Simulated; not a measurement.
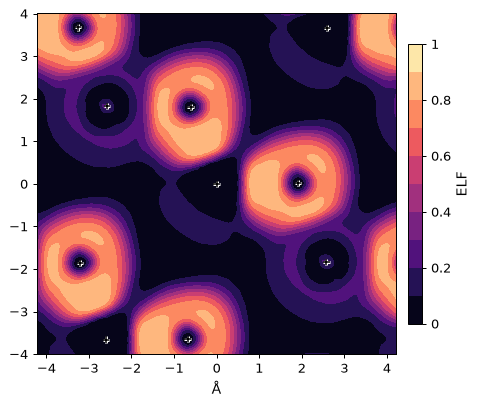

The ELF on a plane through atoms (crosses mark nuclei in the plane).

Method: DFT PBE, scalar-relativistic, plane waves, PAW.

Candidates:
A. NaI, a = 4.54 Å, b = 4.61 Å, c = 6.47 Å, α = 90.00°, β = 90.00°, γ = 90.00°. Space group Immm; changed on purpose from its base cell (strain +0.0150 x Voigt [0, 0, 0, 0, 1, 0], atoms carried along).
B. AlGaN₂, a = 7.75 Å, b = 7.75 Å, c = 7.75 Å, α = 109.37°, β = 109.37°, γ = 109.68°. Space group P-4m2; a structure from a database of computed crystals, not necessarily the ambient phase.
C. Al₈Ga₈N₁₅O (cell charge +1, with a compensating background) (cell with a defect), a = 7.75 Å, b = 7.75 Å, c = 7.75 Å, α = 109.37°, β = 109.37°, γ = 109.68°. 

Which system is this?

Candidate B: AlGaN₂ on the (100) plane of the calculation cell, which holds Al, Ga and N. Al–N (1.91 Å): the ELF peaks at about 0.90 between the atoms (a shared but strongly polarised pair). Ga–N (1.97 Å): the ELF peaks at about 0.85 in the valence shell of N, 0.7 Å from its nucleus, and is about 0.45 at the midpoint.

Wall-clock times: PBE single point (2 runs, 2 to 32 atoms), 8.7 to 12 s each on 1 to 4 threads; PBE relaxation (32 atoms), 67 s on 4 threads. They ran on Arm Neoverse N1. Each time covers all that its run computed. The hosts were shared, and the program was a development build.
